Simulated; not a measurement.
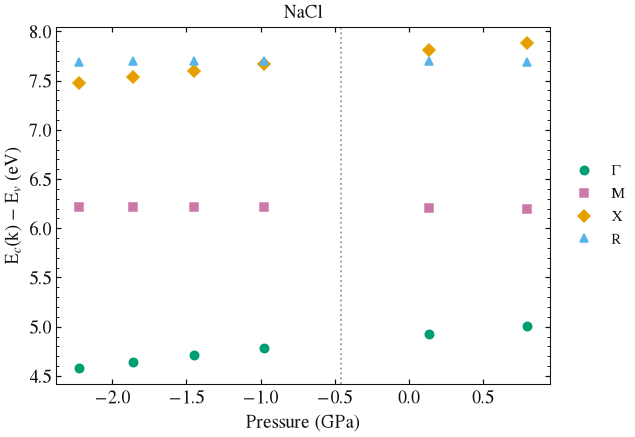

Lowest conduction level at each named k point, counted from the valence-band top at M. One run is left out (dotted line).

System: CsCl-type NaCl, space group Pm-3m, 2 atoms in the cell. The cell is scaled uniformly. Method: r2SCAN, all-electron LAPW, no spin polarisation, no spin-orbit coupling, 8×8×8 k mesh.

```csv
pressure,Γ (eV),M (eV),X (eV),R (eV),volume (Å³/atom)
−2.2 GPa,4.58,6.22,7.47,7.69,22.77
−1.9 GPa,4.64,6.22,7.54,7.70,22.34
−1.4 GPa,4.71,6.22,7.60,7.70,21.91
−1.0 GPa,4.78,6.22,7.67,7.70,21.48
0.1 GPa,4.93,6.20,7.81,7.70,20.62
0.8 GPa,5.01,6.19,7.88,7.69,20.19
```

What does the missing run, at −0.5 GPa, give?

Fits through the other points give 4.84 eV at Γ (a straight line), 6.21 eV at M (a straight line), 7.74 eV at X (a parabola) and 7.70 eV at R (a straight line). The run itself gives 4.85, 6.21, 7.74 and 7.70 eV, within 0.01 eV of the estimates.

LDA, GGA and most meta-GGA functionals understate gaps. The usual form of NaCl is rocksalt.

Run times: 7 timed runs behind this (r2SCAN single point; inputs of 2 atoms) took 4.5 to 5.9 s of wall time each (median 4.8 s), on one thread of Intel Xeon at 2.7 GHz. The hosts were shared, and the program was a development build.
